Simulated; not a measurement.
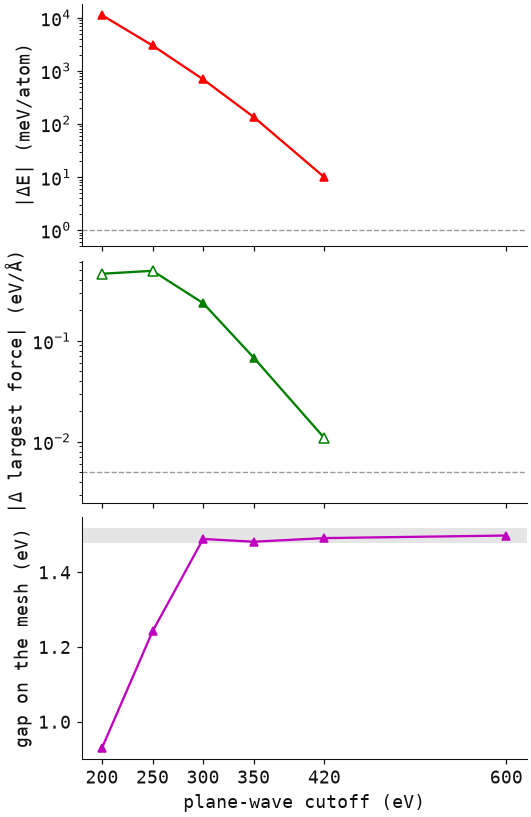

One cell, run at 6 values of the plane-wave cutoff (density cutoff scaled with it).
System: F (P1, 4 atoms in the cell).
Method: DFT PBEsol, scalar-relativistic, plane waves, PAW; 8×8×4 k-mesh, Gaussian smearing of 0.02 eV.
ΔE is the free energy less its value at the largest setting, 600 eV.
Dashed lines or grey bands mark the tolerance: 1 meV/atom, 0.005 eV/Å and 0.02 eV.
On logarithmic panels, open markers lie below the reference value and filled ones above.
The atoms sit off their equilibrium sites.

What is enough for the free energy to 1 meV/atom?

Answer. The free energy at the last setting but one, 420 eV, is still more than 1 meV/atom from the largest setting's value, so the scan doesn't show it converged. It is off by 11000 meV/atom at 200 eV, 690 meV/atom at 300 eV and 9.9 meV/atom at 420 eV (always above it). The smaller bases give higher energies, which fall towards the limit as the basis grows.

And the largest force, to 0.005 eV/Å?

Answer. The largest force at the last setting but one, 420 eV, is still more than 0.005 eV/Å from the largest setting's value, so the scan doesn't show it converged. It is off by 0.46 eV/Å at 200 eV, 0.49 eV/Å at 250 eV, 0.24 eV/Å at 300 eV and 0.011 eV/Å at 420 eV.

And the gap on the mesh, to 0.02 eV?

Answer. The gap on the mesh is within 0.02 eV of the largest setting's value from 300 eV on. It is 0.93 eV at 200 eV, 1.24 eV at 250 eV and 1.50 eV at 600 eV.

Cost: 6 timed runs behind this (PBEsol single point; inputs of 4 atoms) took 1.8 to 5.4 s of wall time each (median 2.5 s), on 2 threads (processor not recorded). The program was a development build.
